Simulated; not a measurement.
# NiAg2O2: what the fields show

Input

```
crystal:
  lattice:
    - [1.4596504414, 0.8427295753, 8.01033]
    - [-1.4596504414, 0.8427295753, 8.01033]
    - [0.0, -1.6854591505, 8.01033]
  atoms:
    - { symbol: Ni, position: [0.0, 0.0, 0.0], spin: 2.0 }
    - { symbol: Ag, position: [0.21395, 0.21395, 0.21395] }
    - { symbol: Ag, position: [0.78605, 0.78605, 0.78605] }
    - { symbol: O, position: [0.37589, 0.37589, 0.37589] }
    - { symbol: O, position: [0.62411, 0.62411, 0.62411] }
basis:
  ecutwfc: 420
kpoints:
  mp_grid: { grid: [15, 15, 15] }
hamiltonian:
  xc: pbesol
scf:
  occupations: { method: gaussian, width: 0.1 }
  lower_state_search: "off"
output:
  forces: true
  stress: true
  eigenvalues: true
  populations: true
  write_density: true
  write_potential: true
  elf: true
  volumetric_format: npy
magnetization:
  spin_polarized: true
```

Run with:

```sh
dft run input.yaml --threads 1 --pin off --max-ram 2560MiB --backend cpu --events-out ev --progress --plain --runs-dir out
```

Below, planes, directions and counts refer to the conventional cell (a = 2.92 Å, b = 2.92 Å, c = 24.03 Å, α = 90.00°, β = 90.00°, γ = 120.00°).

Space group R-3m; not relaxed (largest force 0.6 eV/Å); computed pressure about −4 GPa in this cell; spin-polarised.

Theory: DFT PBEsol, scalar-relativistic, plane waves, PAW.

Core electrons are frozen (PAW), and the valence fields are smoothed inside the atomic spheres.

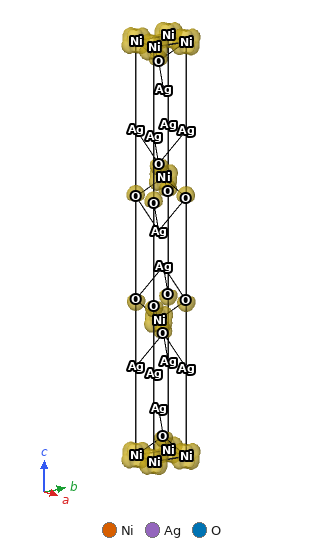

Figure 1. Isosurfaces of the magnetisation density (up minus down) at +0.03 (yellow) and −0.03 e/Å³ (cyan), seen slightly off an axis. Sticks mark near contacts.

Q: Describe the spin distribution.

A: The spin density sits on Ni: +0.6 μB (×3) in one cell of 15 atoms, with smaller moments on O (up to +0.05 μB): parallel moments, as they must be, since the calculation's own cell holds one magnetic site. The cell of the calculation (5 atoms) carries 0.8 μB of net spin moment. Only one sign reaches the isovalue.

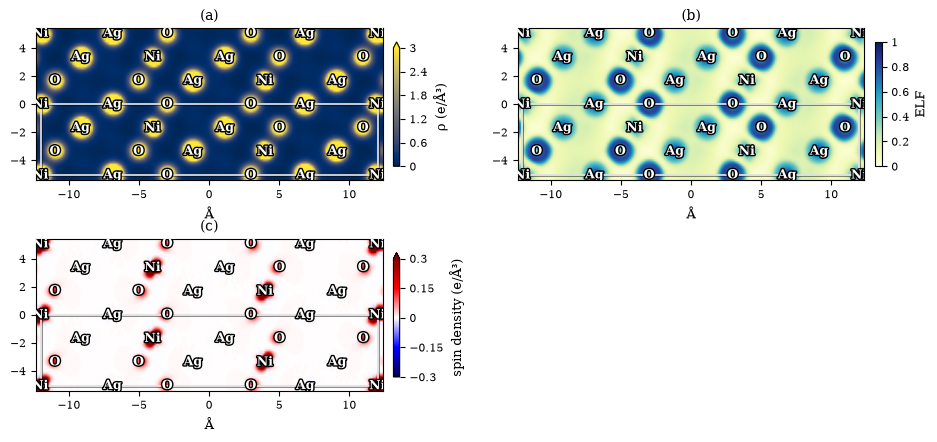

Figure 2. (a) valence pseudo-density; (b) ELF; (c) spin density (up minus down) on the (110) plane of the conventional cell.

Q: Interpret the plot.

A: The plane passes through Ni, Ag and O nuclei.
Ni–O (1.97 Å): ρ is about 0.63 e/Å³ halfway; the ELF peaks at about 0.85 in the valence shell of O, 0.6 Å from its nucleus, and is about 0.25 at the midpoint: no shared electron pair shows on this line.
Ag–O (2.50 Å): the density is about 0.26 e/Å³ at the midpoint; the ELF is about 0.10 at the midpoint; no shared electron pair shows on this line.
Between the atoms the lowest density in this plane is 0.07 e/Å³.
The features right at Ni and Ag lie inside the PAW spheres, where the map follows smoothed inner orbitals and isn't to be read closely.

Q: Metal or insulator at this level of theory?

A: It has no gap at the Fermi level in this calculation; for some compounds with open d or f shells that is a failure of the functional, or of the magnetic order tried, and not a property.

Timing: the PBEsol single point behind this (5 atoms in its input) took 3.2 min (wall time) on one thread of Intel Xeon Platinum 8375C (Ice Lake), with a peak memory of 1.2 GiB. The host was shared, and the program was a development build.
